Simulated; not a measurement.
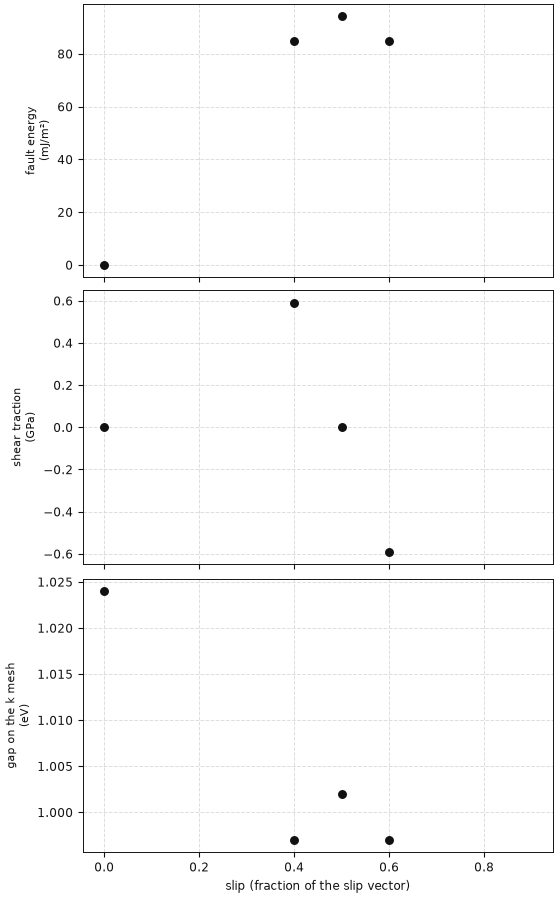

The picture above shows the fault energy, shear traction and gap on the k mesh against slip for MoS₂, space group P6_3/mmc (No. 194).

Starting cell:
```xyz
6
Lattice="-3.1414 0.0000 0.0000 -1.5707 -2.7206 0.0000 0.0000 0.0000 12.5788" Properties=species:S:1:pos:R:3 pbc="T T T"
Mo   -1.5707   -0.9069    3.1447
Mo   -3.1414   -1.8137    9.4341
S    -1.5707   -0.9069    7.8750
S    -3.1414   -1.8137    1.5856
S    -1.5707   -0.9069   10.9932
S    -3.1414   -1.8137    4.7038
```

Computed with an electronic-structure code: rigid slide of a crystal across a plane by tilting cell vector c, one fault a cell, unrelaxed, by plane-wave density functional theory with PAW datasets, free energies less that of the undisturbed cell; scalar-relativistic. Level: PBEsol, no spin polarisation.

wave cutoff 420 eV; k mesh 10×10×2; occupations Gaussian; smearing width 0.05 eV; k shift (0, 0, 0) (mesh steps); start relaxed; height of the cut 0 (fraction of cell vector c); slip vector (1, 0) (multiples of cell vectors a and b).

The points at slip 0.6, 0.7, 0.8 and 0.9 follow from computed ones by symmetry.

The points at slip 0.1, 0.2, 0.3, 0.7, 0.8 and 0.9 are left out of the plot. What values does the calculation give there?

```json
{"slip (fraction of the slip vector)": "0.1", "fault energy (mJ/m²)": "8.4", "shear traction (GPa)": "0.52", "gap on the k mesh (eV)": "1.018"}
{"slip (fraction of the slip vector)": "0.2", "fault energy (mJ/m²)": "31.1", "shear traction (GPa)": "0.88", "gap on the k mesh (eV)": "1.008"}
{"slip (fraction of the slip vector)": "0.3", "fault energy (mJ/m²)": "60.2", "shear traction (GPa)": "0.92", "gap on the k mesh (eV)": "1.000"}
{"slip (fraction of the slip vector)": "0.7", "fault energy (mJ/m²)": "60.2", "shear traction (GPa)": "-0.92", "gap on the k mesh (eV)": "1.000"}
{"slip (fraction of the slip vector)": "0.8", "fault energy (mJ/m²)": "31.1", "shear traction (GPa)": "-0.88", "gap on the k mesh (eV)": "1.008"}
{"slip (fraction of the slip vector)": "0.9", "fault energy (mJ/m²)": "8.4", "shear traction (GPa)": "-0.52", "gap on the k mesh (eV)": "1.018"}
```

Cost: 6 of the runs behind this (PBEsol single point; inputs of 6 atoms) took 2.9 to 8.6 s of wall time each (median 7.9 s), on 2 threads of Arm Neoverse V2. Launch command: `dft run input.yaml --threads 2 --pin off --max-ram 5120MiB --backend cpu --events-out ev --progress --plain --runs-dir out`. The hosts were shared, so the times are rough. The program was a development build.
